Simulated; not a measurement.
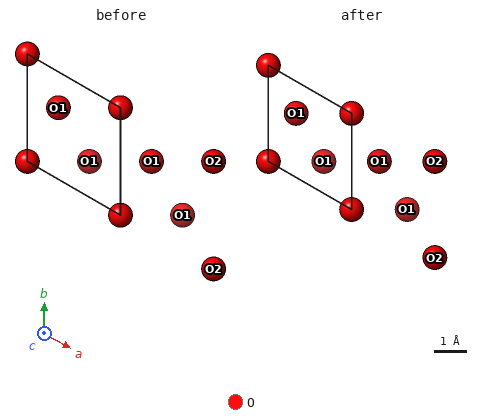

The structure of crystalline O (set up in R-3m) before (left) and after (right) a relaxation, at one scale.

The picture is a ball-and-stick view of the conventional cell (3 times the calculation's cell), repeated 2 × 1 × 1 with one cell outlined, seen along the c axis. Lengths and directions refer to the drawn axes.

Case: relaxed at 3 GPa.

Theory: DFT r2SCAN, scalar-relativistic, plane waves, PAW.

Input
```yaml
crystal:
  lattice:
    - [1.6974609101, 0.9800295134, 3.7870160147]
    - [-1.6974609101, 0.9800295134, 3.7870160147]
    - [0.0, -1.9600590268, 3.7870160147]
  atoms:
    - { symbol: O, position: [0.0526029192, 0.0526029192, 0.0526029192], spin: 0.63 }
    - { symbol: O, position: [0.9473970808, 0.9473970808, 0.9473970808], spin: 0.63 }
basis:
  ecutwfc: 500
kpoints:
  mp_grid: { grid: [12, 12, 12] }
hamiltonian:
  xc: r2scan
scf:
  occupations: { method: gaussian, width: 0.02 }
output:
  forces: true
  stress: true
  eigenvalues: true
  populations: true
magnetization:
  spin_polarized: true
relax:
  adjacent_minimum: "off"
  f_tol: 0.008
  max_steps: 50
  cell: { stress_tol: 0.08, p_target: 3.0 }
```

Command:
```bash
dft run input.yaml --threads 1 --pin off --max-ram 2560MiB --backend cpu --events-out ev --progress --plain --runs-dir out
```

### Describe what moved and what it gained.

The energy rises by 30.1 meV per atom in 6 accepted moves (9 points after the start). With the target pressure of 3 GPa, the enthalpy E + pV changes by −64.5 meV per atom. Largest force component: 0.9 eV/Å at the start, 0.00019 eV/Å at the end. The pressure goes from 1.60 to 3.00 GPa. The line search rejected the trial step at point 3 of the run, counted from 0. At 2 points the geometry stayed and the basis and grid were re-selected for the new cell (energy shift of 3.4 meV per atom at most each time). The largest moves relative to the cell, 0.055 Å, are those of O1 and O2. O1 goes along +c. Cell: a = b 3.395 → 3.036 Å (−10.6 %), c 11.361 → 10.414 Å (−8.3 %). Volume −26.7 %. Some distances before and after: O1–O2 1.195 → 1.205 Å. The space group stays R-3m (No. 166).

Run time: the run behind this (2 atoms in its input) needed 6.3 min of wall time on one thread of Arm Neoverse N1, with a peak memory of 0.6 GiB. The host was shared, so the time is rough. The program was a development build.
